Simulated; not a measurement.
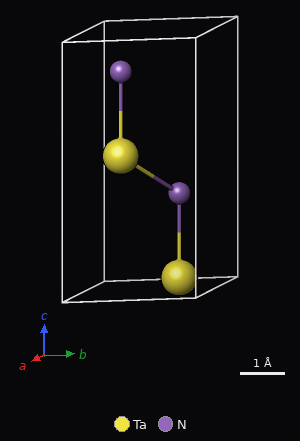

Phonons of solid TaN, space group P6₃mc (No. 186), at the zone centre. The picture is a ball-and-stick view of the cell of the calculation, seen slightly off an axis.

Computed with DFT PBE, scalar-relativistic, plane waves, PAW. Set-up: plane-wave cutoff 420 eV; k-point mesh 18 × 18 × 8; occupations fermi dirac; smearing width 0.15 eV; no spin polarisation.

The frequencies depend somewhat on the k-mesh and the smearing.

Which optical modes does it have, at what frequencies, and is it stable there?

The calculation's cell holds 4 atoms, so there are 9 optical modes, in 6 levels. The optical modes span 2E₂ + 2B₁ + E₁ + A₁. No level is unstable.

```json
{"level": "1", "symmetry": "E₂", "frequency (cm⁻¹)": "85", "activity": "Raman-active"}
{"level": "2", "symmetry": "B₁", "frequency (cm⁻¹)": "169", "activity": "silent"}
{"level": "3", "symmetry": "E₂", "frequency (cm⁻¹)": "352", "activity": "Raman-active"}
{"level": "4", "symmetry": "E₁", "frequency (cm⁻¹)": "468", "activity": "infrared- and Raman-active"}
{"level": "5", "symmetry": "B₁", "frequency (cm⁻¹)": "558", "activity": "silent"}
{"level": "6", "symmetry": "A₁", "frequency (cm⁻¹)": "637", "activity": "infrared- and Raman-active"}
```

In this calculation the crystal has no gap, so free carriers would screen its infrared response.

The displacement patterns (one member of each degenerate set):

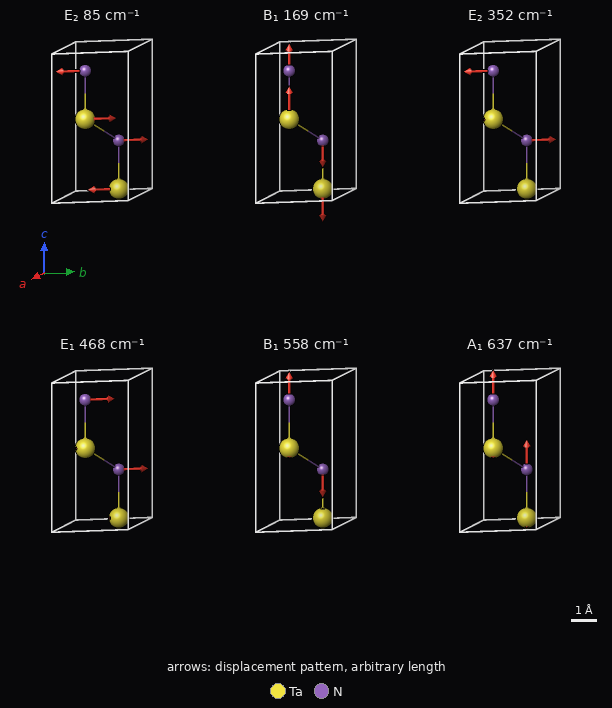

A run of the PBE phonon calculation behind this took 12 min of wall time on one thread of Intel Xeon Platinum 8375C (Ice Lake), with a peak memory of 2.2 GiB. Launch command: `dft run input.yaml --threads 1 --pin off --max-ram 3072MiB --backend cpu --events-out ev --progress --plain --runs-dir out`. The host was shared, and the program was a development build.
